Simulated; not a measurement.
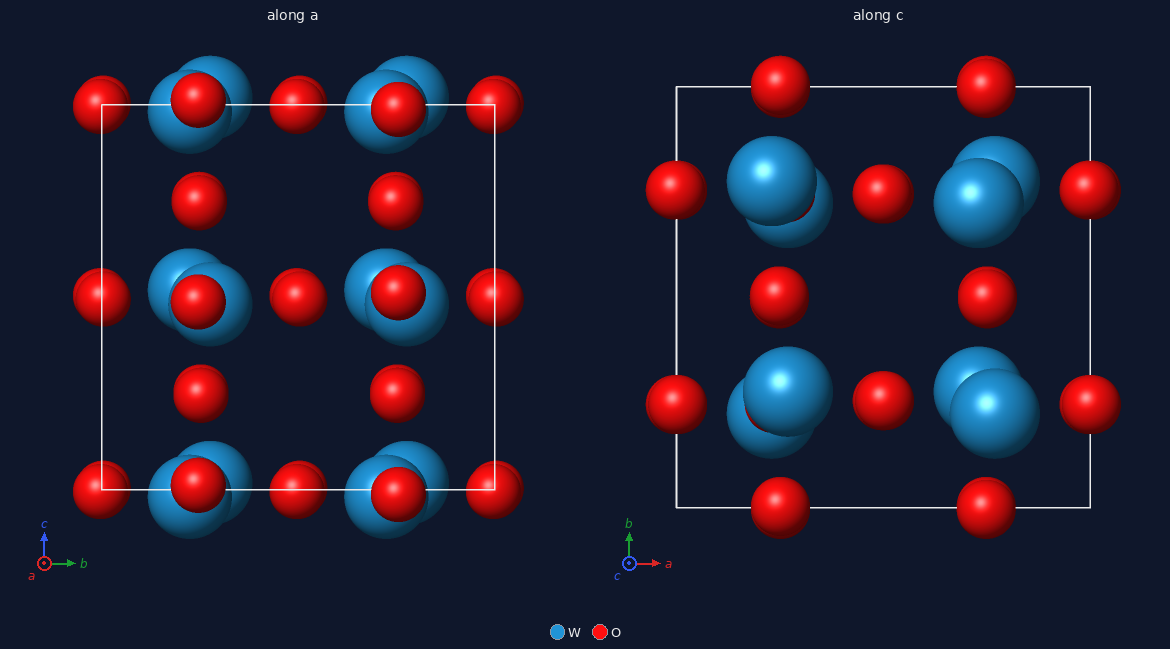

Structure drawing (spheres-only), viewed along the a axis and along the c axis. The parallelepiped is the conventional unit cell.

WO3, space group Pbcn (No. 60), a = 7.66 Å, b = 7.80 Å, c = 7.64 Å, α = 90.00°, β = 90.00°, γ = 90.00°.

Electronic-structure method: DFT PBE, scalar-relativistic, plane waves, PAW. Parameters: a 420 eV plane-wave basis, Brillouin-zone sampling on a 4×4×4 mesh, Gaussian smearing of 0.02 eV, no spin polarisation.

What is the band gap, if any?

Answer. A semiconductor at this level, with a gap of 1.44 eV on the k-mesh (the true edges may lie between mesh points, so the gap can be somewhat smaller).

The structure was taken from a structure listed in the Materials Project. The geometry was optimised with DFT PBE, scalar-relativistic, plane waves, PAW.

Timing: the PBE cell relaxation behind this (32 atoms in its input) took 20 min of wall time on one thread of Intel Xeon Platinum 8375C (Ice Lake), with a peak memory of 1.6 GiB. The host was shared with other jobs. The program was a development build.
